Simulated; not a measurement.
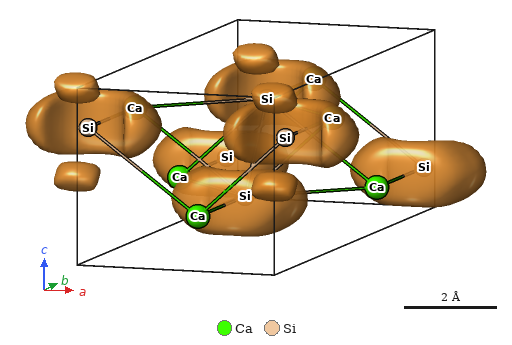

The picture shows: CaSi. Isosurface of the electron localisation function at 0.8 (orange), seen slightly off an axis. Only the valence region is drawn (cores and ρ < 0.01 e/Å³ removed). Sticks mark near contacts.

Space group Cmcm.

The calculation used an electronic-structure code, DFT r2SCAN, scalar-relativistic, plane waves, PAW.

In a PAW calculation such maps are meaningful between the atoms, not at the nuclei.

### What do the ELF domains correspond to?

The ELF exceeds this value in four regions between bonded Si–Si atoms and four lobes of the valence shell of Si pointing towards Ca (polar bonds), counted in one cell of 8 atoms. Any copies at cell faces, edges or corners count once. Profiles from the grid: Si–Si (2.44 Å): the ELF peaks at about 0.85 between the atoms. Ca–Si (3.09 Å): the ELF peaks at about 0.80 in the valence shell of Si, 1.0 Å from its nucleus, and is about 0.35 at the midpoint.

### Metal or insulator at this level of theory?

It has no gap at the Fermi level in this calculation.

The r2SCAN cell relaxation behind this (4 atoms in its input) took 4.5 min of wall time on one thread of Arm Neoverse V2, with a peak memory of 0.94 GiB. The host was shared, so the time is rough. The program was a development build.
